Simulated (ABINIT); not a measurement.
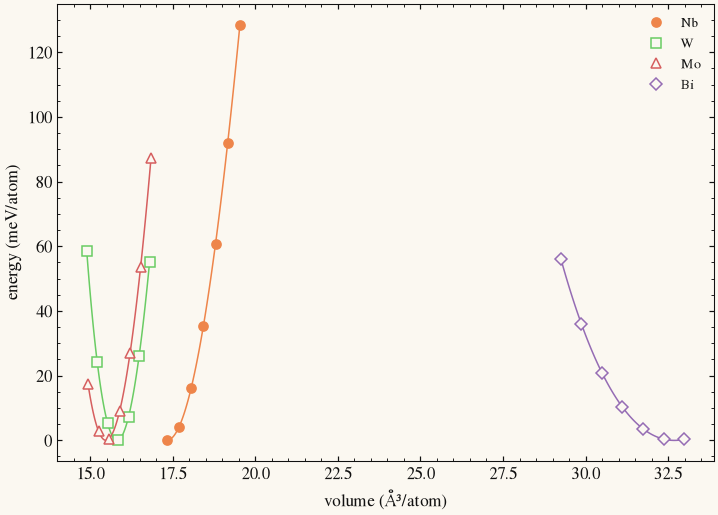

**Figure.** Energy against volume, with one curve for each element, for Bi, Mo, Nb and W (all in space group Im-3m (No. 229)).

Settings that differ: Nb: wave cutoff 408 eV, k mesh 11×11×11; W: wave cutoff 435 eV, k mesh 12×12×12; Mo: wave cutoff 408 eV, k mesh 12×12×12; Bi: wave cutoff 599 eV, k mesh 9×9×9.

The fitted equilibrium volumes, smallest first, are Mo 15.478, W 15.816, Nb 17.326, Bi 32.687 Å³/atom. The fitted bulk moduli, smallest first, are Bi 39.4, Nb 179.1, Mo 274.5, W 318.5 GPa.

Calculation (ABINIT 10.8.3): plane-wave DFT, no spin polarisation; energies at scaled volumes of the given cell, shape and fractions fixed, counted from the fit's minimum, third-order Birch-Murnaghan fit. Level: BLYP with D3.

occupations Fermi–Dirac; smearing width 0.05 eV; potentials JTH PAW PBE v2.0.

Keep in mind: the fit and the printed pressures may not fully agree, or the minimum may lie near the end of the range (Nb); pressures at fixed basis lie under the slope of the energies; spin-orbit coupling left out, heavy elements (Bi); the cutoff is too low for a sound stress, which is left out (Nb).

One of the inputs:
```
ndtset 7
getwfk -1
scalecart1 3*0.9795861087
scalecart2 3*0.9864848297
scalecart3 3*0.9932883884
scalecart4 3*1.0000000000
scalecart5 3*1.0066227096
scalecart6 3*1.0131594038
scalecart7 3*1.0196128224

pp_dirpath "./"
pseudos "Mo.GGA_PBE-JTH.xml"

acell 3*1.0
rprim
    -2.9929651906     2.9929651906     2.9929651906
     2.9929651906    -2.9929651906     2.9929651906
     2.9929651906     2.9929651906    -2.9929651906
ntypat 1
znucl 42
natom 1
typat 1
xred
     0.0000000000     0.0000000000     0.0000000000

ecut 15.0
pawecutdg 30.0

kptopt 1
ngkpt 12 12 12
nshiftk 1
shiftk 0.0 0.0 0.0

ixc -106131
vdw_xc 6

nband 11
occopt 3
tsmear 0.05 eV

nstep 100
tolvrs 1.0e-9

iomode 3
prtwf 1
prtden 0
prteig 0
prtebands 0
```

Run as:
```bash
abinit run.abi > log 2>&1
```

Timing: 4 timed runs behind this (BLYP+D3 equation of state) took 31 to 91 s of wall time each, on one thread of various Arm Neoverse and Intel Xeon processors. The hosts were shared, so the times are rough.
